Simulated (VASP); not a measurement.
# Efg calculation, with input and output: EuS (part 1 of 2)

The run: efg calculation of EuS (Fm-3m, 2 atoms in the cell). Method and program: Kohn-Sham DFT of a periodic cell, LDA, VASP PAW PBE potentials, recommended, spin-polarised (VASP 6.6.1).

The structure derives from an entry of the Crystallography Open Database.

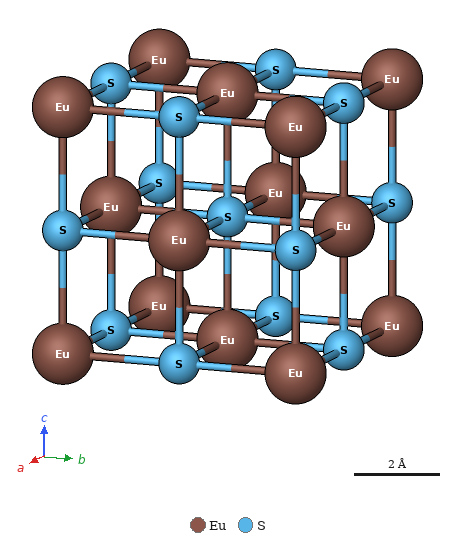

*The structure as given in the input (ball-and-stick view of the cell 4 times as large as that of the calculation, set on its symmetry axes, seen slightly off an axis).*

INCAR
```
PREC     = Accurate       # precision mode
ENCUT    = 300            # plane-wave cutoff, eV
EDIFF    = 1E-7           # SCF threshold, eV
ISMEAR   = -1             # smearing method
SIGMA    = 0.05           # smearing width, eV
LREAL    = F              # projectors in reciprocal space
LASPH    = T              # aspherical terms in the spheres
NELM     = 150            # most SCF steps
ALGO     = Normal         # electronic algorithm
ISIF     = 2              # what is computed and relaxed
LWAVE    = F              # write WAVECAR
LCHARG   = F              # write CHGCAR
ISPIN    = 2              # spin polarisation
MAGMOM   = 7 0            # initial moments
LORBIT   = 11             # projections on sites
LMAXMIX  = 6              # l up to which the mixer works
GGA      = CA             # functional
LEFG     = T
```

KPOINTS
```
regular mesh
0
Gamma
  4 4 4
```

POSCAR
```
EuS
1.0
    0.0000000000      2.9785000000      2.9785000000
    2.9785000000      0.0000000000      2.9785000000
    2.9785000000      2.9785000000      0.0000000000
Eu S
1 1
Direct
    0.0000000000      0.0000000000      0.0000000000
    0.5000000000      0.5000000000      0.5000000000
```

Launched with:
```bash
cat potpaw_PBE.64/Eu/POTCAR potpaw_PBE.64/S/POTCAR > POTCAR
mpirun -np 1 vasp_std > vasp.out
```

OSZICAR
```
N       E                     dE             d eps       ncg     rms          rms(c)
DAV:   1     0.133310240017E+03    0.13331E+03   -0.68889E+03   672   0.173E+03
DAV:   2     0.155758649684E+01   -0.13175E+03   -0.11879E+03   733   0.217E+02
DAV:   3    -0.161838523580E+02   -0.17741E+02   -0.17530E+02   714   0.890E+01
DAV:   4    -0.183971353406E+02   -0.22133E+01   -0.22032E+01  1023   0.275E+01
DAV:   5    -0.185184101026E+02   -0.12127E+00   -0.12117E+00   991   0.720E+00    0.304E+01
DAV:   6    -0.211741308321E+02   -0.26557E+01   -0.20237E+00   768   0.126E+01    0.179E+01
DAV:   7    -0.205542288089E+02    0.61990E+00   -0.17043E+00   861   0.134E+01    0.939E+00
DAV:   8    -0.205523953452E+02    0.18335E-02   -0.15495E+00   779   0.119E+01    0.829E+00
DAV:   9    -0.204928285616E+02    0.59567E-01   -0.32979E-01   866   0.609E+00    0.171E+00
DAV:  10    -0.204890712548E+02    0.37573E-02   -0.20324E-02  1066   0.947E-01    0.809E-01
DAV:  11    -0.204889218127E+02    0.14944E-03   -0.32688E-03  1013   0.385E-01    0.526E-01
DAV:  12    -0.204887491292E+02    0.17268E-03   -0.19834E-03   941   0.430E-01    0.329E-01
DAV:  13    -0.204887623898E+02   -0.13261E-04   -0.97697E-05  1058   0.626E-02    0.113E-01
DAV:  14    -0.204887605024E+02    0.18874E-05   -0.27274E-05  1000   0.418E-02    0.406E-02
DAV:  15    -0.204887611086E+02   -0.60615E-06   -0.38883E-06   903   0.119E-02    0.211E-02
DAV:  16    -0.204887612562E+02   -0.14763E-06   -0.98950E-07   965   0.849E-03    0.769E-03
DAV:  17    -0.204887611087E+02    0.14746E-06   -0.14668E-07   673   0.399E-03    0.254E-03
DAV:  18    -0.204887611039E+02    0.48421E-08   -0.28603E-08   469   0.181E-03
   1 F= -.20488761E+02 E0= -.20480522E+02  d E =-.164785E-01  mag=     6.9063
```

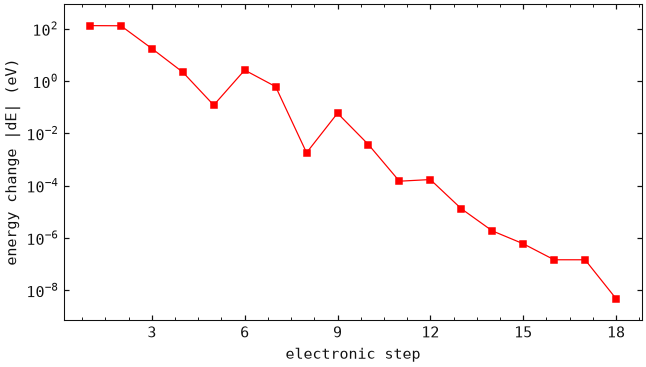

*Convergence of the self-consistent field: energy change |dE| against the electronic step.*

It takes 18 electronic steps. The density is held fixed in the first few steps, and dE rises again when its update begins.

Parts of OUTCAR
```
PREC = Accurate
   ENCUT = 300
   EDIFF = 1E-7
   ISMEAR = -1
   LREAL = F
   LASPH = T
   NELM = 150
   ISIF = 2
   ISPIN = 2
   LORBIT = 11
   GGA = CA

 ion  position               nearest neighbor table
   1  0.000  0.000  0.000-   2 2.98   2 2.98   2 2.98   2 2.98   2 2.98   2 2.98
   2  0.500  0.500  0.500-   1 2.98   1 2.98   1 2.98   1 2.98   1 2.98   1 2.98

  LATTYP: Found a face centered cubic cell.
 ALAT       =     5.9570000000

  Lattice vectors:

 A1 = (   0.0000000000,   2.9785000000,   2.9785000000)
 A2 = (   2.9785000000,   0.0000000000,   2.9785000000)
 A3 = (   2.9785000000,   2.9785000000,   0.0000000000)

Analysis of symmetry for initial positions (statically):
=====================================================================
 Subroutine PRICEL returns:
 Original cell was already a primitive cell.

 Routine SETGRP: Setting up the symmetry group for a
 face centered cubic supercell.

 Subroutine GETGRP returns: Found 48 space group operations
 (whereof 48 operations were pure point group operations)
 out of a pool of 48 trial point group operations.

The static configuration has the point symmetry O_h .

Analysis of symmetry for dynamics (positions and initial velocities):
=====================================================================
 Subroutine PRICEL returns:
 Original cell was already a primitive cell.

 Routine SETGRP: Setting up the symmetry group for a
 face centered cubic supercell.

 Subroutine GETGRP returns: Found 48 space group operations
 (whereof 48 operations were pure point group operations)
 out of a pool of 48 trial point group operations.

The dynamic configuration has the point symmetry O_h .

Analysis of structural, dynamic, and magnetic symmetry:
=====================================================================
 Subroutine PRICEL returns:
 Original cell was already a primitive cell.

 Routine SETGRP: Setting up the symmetry group for a
 face centered cubic supercell.

 Subroutine GETGRP returns: Found 48 space group operations
 (whereof 48 operations were pure point group operations)
 out of a pool of 48 trial point group operations.

The overall configuration has the point symmetry O_h .

 Subroutine INISYM returns: Found 48 space group operations
 (whereof 48 operations are pure point group operations),
 and found     1 'primitive' translations

----------------------------------------------------------------------------------------

                                     Primitive cell

  volume of cell :      52.8473

  direct lattice vectors                    reciprocal lattice vectors
     0.000000000  2.978500000  2.978500000    -0.167869733  0.167869733  0.167869733
     2.978500000  0.000000000  2.978500000     0.167869733 -0.167869733  0.167869733
     2.978500000  2.978500000  0.000000000     0.167869733  0.167869733 -0.167869733

  length of vectors
     4.212235096  4.212235096  4.212235096     0.290758907  0.290758907  0.290758907

  position of ions in fractional coordinates (direct lattice)
     0.000000000  0.000000000  0.000000000
     0.500000000  0.500000000  0.500000000

  ion indices of the primitive-cell ions
   primitive index   ion index
                 1           1
                 2           2

----------------------------------------------------------------------------------------

 KPOINTS: regular mesh

Automatic generation of k-mesh.
 Grid dimensions read from file:
 generate k-points for:    4    4    4

 Generating k-lattice:

  Cartesian coordinates                     Fractional coordinates (reciprocal lattice)
    -0.041967433  0.041967433  0.041967433     0.250000000  0.000000000  0.000000000
     0.041967433 -0.041967433  0.041967433     0.000000000  0.250000000  0.000000000
     0.041967433  0.041967433 -0.041967433     0.000000000  0.000000000  0.250000000

  Length of vectors
     0.072689727  0.072689727  0.072689727

  Shift w.r.t. Gamma in fractional coordinates (k-lattice)
     0.000000000  0.000000000  0.000000000

 Subroutine IBZKPT returns following result:
 ===========================================

 Found      8 irreducible k-points:

 Following reciprocal coordinates:
            Coordinates               Weight
  0.000000  0.000000  0.000000      1.000000
  0.250000  0.000000  0.000000      8.000000
  0.500000  0.000000  0.000000      4.000000
  0.250000  0.250000  0.000000      6.000000
  0.500000  0.250000  0.000000     24.000000
 -0.250000  0.250000  0.000000     12.000000
  0.500000  0.500000  0.000000      3.000000
 -0.250000  0.500000  0.250000      6.000000
   k-points           NKPTS =      8   k-points in BZ     NKDIM =      8   number of bands    NBANDS=     19
   number of dos      NEDOS =    301   number of ions     NIONS =      2
   total plane-waves  NPLWV =  13824
   dimension x,y,z NGX =    24 NGY =   24 NGZ =   24
   dimension x,y,z NGXF=    48 NGYF=   48 NGZF=   48
   ions per type =               1   1
   NGX,Y,Z   is equivalent  to a cutoff of   9.47,  9.47,  9.47 a.u.
   NGXF,Y,Z  is equivalent  to a cutoff of  18.94, 18.94, 18.94 a.u.
 SYSTEM =  unknown system
   PREC   = accura    normal or accurate (medium, high low for compatibility)
   ISTART =      0    job   : 0-new  1-cont  2-samecut
   ICHARG =      2    charge: 1-file 2-atom 10-const
   ISPIN  =      2    spin polarized calculation?
   LNONCOLLINEAR =      F non collinear calculations
   LSORBIT =      F    spin-orbit coupling
   LASPH  =      T    aspherical Exc in radial PAW
   ENCUT  =  300.0 eV  22.05 Ry    4.70 a.u.   5.95  5.95  5.95*2*pi/ulx,y,z
   NELM   =    150;   NELMIN=  2; NELMDL= -5     # of ELM steps
   EDIFF  = 0.1E-06   stopping-criterion for ELM
   LREAL  =      F    real-space projection
   EDIFFG = 0.1E-05   stopping-criterion for IOM
   NSW    =      0    number of steps for IOM
   IBRION =     -1    ionic relax: 0-MD 1-quasi-New 2-CG
   NFREE  =      0    steps in history (QN), initial steepest desc. (CG)
   ISIF   =      2    stress and relaxation
   ISYM   =      2    0-nonsym 1-usesym 2-fastsym
   POTIM  = 0.5000    time-step for ionic-motion
   TEBEG  =    0.0;   TEEND  =   0.0 temperature during run
   PSTRESS=    0.0 pullay stress
   NELECT =      23.0000    total number of electrons
   NUPDOWN=      -1.0000    fix difference up-down
   EMIN   =  10.00;   EMAX   =-10.00  energy-range for DOS
   EFERMI =   0.00;   METHOD = LEGACY
   ISMEAR =    -1;   SIGMA  =   0.05  broadening in eV -4-tet -1-fermi 0-gaus
   EFERMI_NEDOS =   21; number of points for ismear=-14 and -15
   IALGO  =     38    algorithm
   IMIX   =      4    mixing-type and parameters
     AMIX     =   0.40;   BMIX     =  1.00
     AMIX_MAG =   1.60;   BMIX_MAG =  1.00
  volume/ion in A,a.u.               =      26.42       178.32
  Fermi-wavevector in a.u.,A,eV,Ry     =   1.240633  2.344456 20.941667  1.539169
  Thomas-Fermi vector in A             =   2.375065
   LORBIT       =     11    0 simple, 1 ext, 2 COOP (PROOUT), +10 PAW based schemes
   GGA     = CA    functional components
   LHFCALC =     F    Hartree Fock is set to
   AEXX    =    0.0000 exact exchange contribution
   IVDW    =     0    specifies the selected vdW correction
   LEPSILON=     F    determine dielectric tensor
   LRPA    =     F    only Hartree local field effects (RPA)
 spin polarized calculation
  energy-cutoff  :      300.00
  volume of cell :       52.85
 maximum number of plane-waves:       636
   NGX = 11   NGY = 11   NGZ = 11

 number of electron      22.9999988 magnetization       6.9062320

 Free energy of the ion-electron system (eV)
  ---------------------------------------------------
  ext. energy  EPLUGINS =         0.00000000
  ---------------------------------------------------
  free energy    TOTEN  =       -20.48876110 eV

  energy without entropy =      -20.47228261  energy(sigma->0) =      -20.48052186

 E-fermi :   3.9532     XC(G=0): -10.0100     alpha+bet :-10.1014

 val. band max:        3.8708642763   @ k =   0.5000   0.5000   0.0000
 cond. band min:       4.0243428372   @ k =   0.0000   0.0000   0.0000
 fundamental gap:      0.1534785609
 Fermi energy:         3.9531672581

 spin component 1

 k-point     1 :       0.0000    0.0000    0.0000
  band No.  band energies     occupation
      1     -37.2943      1.00000
      2     -16.1411      1.00000
      3     -16.1411      1.00000
      4     -16.1411      1.00000
      5      -9.3779      1.00000
      6       1.2647      1.00000
      7       1.2647      1.00000
      8       1.2647      1.00000
      9       3.5395      0.99974
     10       3.7032      0.99331
     11       3.7032      0.99331
     12       3.7032      0.99331
     13       4.0243      0.19411
     14       4.0243      0.19411
     15       4.0243      0.19411
     16       4.7520      0.00000
     17       4.9883      0.00000
     18       4.9883      0.00000
     19       4.9883      0.00000

 k-point     2 :       0.2500    0.0000    0.0000
  band No.  band energies     occupation
      1     -37.2876      1.00000
      2     -16.3165      1.00000
      3     -16.1541      1.00000
      4     -16.1541      1.00000
      5      -8.9599      1.00000
      6      -0.2941      1.00000
      7       0.6326      1.00000
      8       0.6326      1.00000
      9       3.5178      0.99983
     10       3.6158      0.99883
     11       3.6158      0.99883
     12       3.7052      0.99303
     13       3.7204      0.99058
     14       3.7347      0.98750
     15       3.7347      0.98750
     16       5.4047      0.00000
     17       6.0076      0.00000
     18       6.0076      0.00000
     19       7.0458      0.00000

 k-point     3 :       0.5000    0.0000    0.0000
  band No.  band energies     occupation
      1     -37.2808      1.00000
      2     -16.4791      1.00000
      3     -16.1671      1.00000
      4     -16.1671      1.00000
      5      -8.5192      1.00000
      6      -1.3780      1.00000
      7       0.1513      1.00000
      8       0.1513      1.00000
      9       3.5250      0.99981
     10       3.5665      0.99956
     11       3.5665      0.99956
     12       3.6544      0.99747
     13       3.6544      0.99747
     14       3.6905      0.99479
     15       3.7075      0.99271
     16       6.9548      0.00000
     17       7.1573      0.00000
     18       7.5395      0.00000
     19       7.5395      0.00000
```

Run time: the VASP run behind this (2 atoms in its input) needed 18 s on one MPI rank of Intel Xeon Platinum 8259CL (Skylake/Cascade Lake). The host was shared with other jobs.
